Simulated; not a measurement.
# Ge: what the fields show

The calculation's input:

```
crystal:
  lattice:
    - [3.9975858431, 0.0, 0.0]
    - [-1.9987929216, 3.462010894, 0.0]
    - [0.0, 0.0, 6.59937795]
  atoms:
    - { symbol: Ge, position: [0.66666667, 0.33333333, 0.06290125] }
    - { symbol: Ge, position: [0.33333333, 0.66666667, 0.56290125] }
    - { symbol: Ge, position: [0.66666667, 0.33333333, 0.43709875] }
    - { symbol: Ge, position: [0.33333333, 0.66666667, 0.93709875] }
basis:
  ecutwfc: 500
kpoints:
  mp_grid: { grid: [12, 12, 6] }
hamiltonian:
  xc: r2scan
scf:
  occupations: { method: gaussian, width: 0.01 }
output:
  forces: true
  stress: true
  eigenvalues: true
  write_density: true
  write_potential: true
  elf: true
  volumetric_format: npy
relax:
  adjacent_minimum: "off"
  f_tol: 0.01
  max_steps: 40
```

Run with:

```sh
dft run input.yaml --threads 1 --pin off --max-ram 2560MiB --backend cpu --events-out ev --progress --plain --runs-dir out
```

Below, planes, directions and counts refer to the conventional cell (a = 4.00 Å, b = 4.00 Å, c = 6.60 Å, α = 90.00°, β = 90.00°, γ = 120.00°).

The fields are those of the run's last geometry, not of the input's.

Space group P6₃/mmc; a cell that goes back to a database of computed crystals (as listed there, or changed since), not necessarily the ambient phase.

These are results of an electronic-structure code, DFT r2SCAN, scalar-relativistic, plane waves, PAW, not measurements.

Core electrons are frozen (PAW), and the valence fields are smoothed inside the atomic spheres.

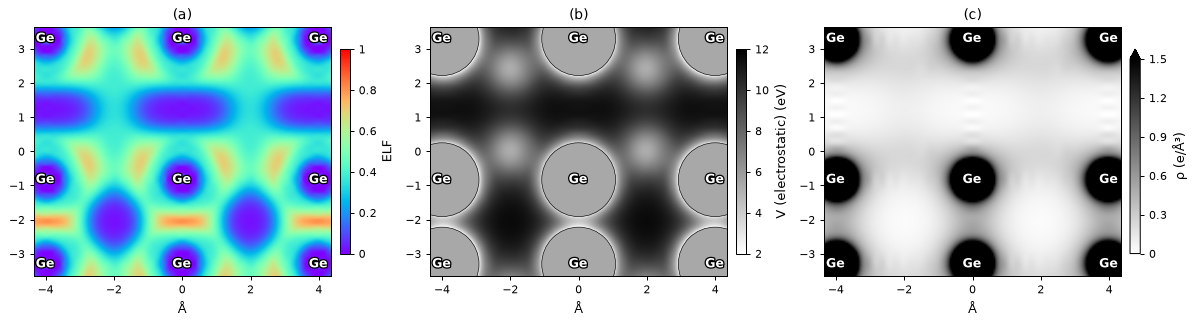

Figure 1. (a) electron localisation function; (b) electrostatic potential energy of an electron; (c) valence electron density on the (010) plane of the conventional cell. Grey discs cover the atomic cores in the potential map.

### Describe what can be read from this map.

The section cuts through Ge sites.
Ge–Ge (2.47 Å): ρ at the midpoint is about 0.51 e/Å³; the ELF peaks at about 0.80 between the atoms (localised, covalent bonding).
The density dies away to nearly zero in the voids.
Outside the cores the potential energy rises away from the atoms and is highest about 2.3 Å from the nearest atoms; its zero is arbitrary.

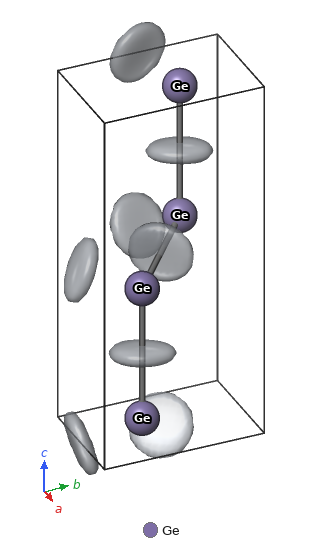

Figure 2. Isosurface of the electron localisation function at 0.7 (grey), seen slightly off an axis. Core shells and regions of very low density are left out. Sticks mark near contacts.

### Where are the electrons localised?

The surface consists of eight regions between bonded Ge–Ge atoms (shared pairs), counted in one cell of 4 atoms. Any copies at cell faces, edges or corners count once.


Ge–Ge (2.45 Å): the ELF peaks at about 0.80 between the atoms (a shared electron pair).

A run of the r2SCAN relaxation behind this (4 atoms in its input) needed 81 s of wall time on one thread of Arm Neoverse V2, with a peak memory of 0.77 GiB. The host was shared, and the program was a development build.
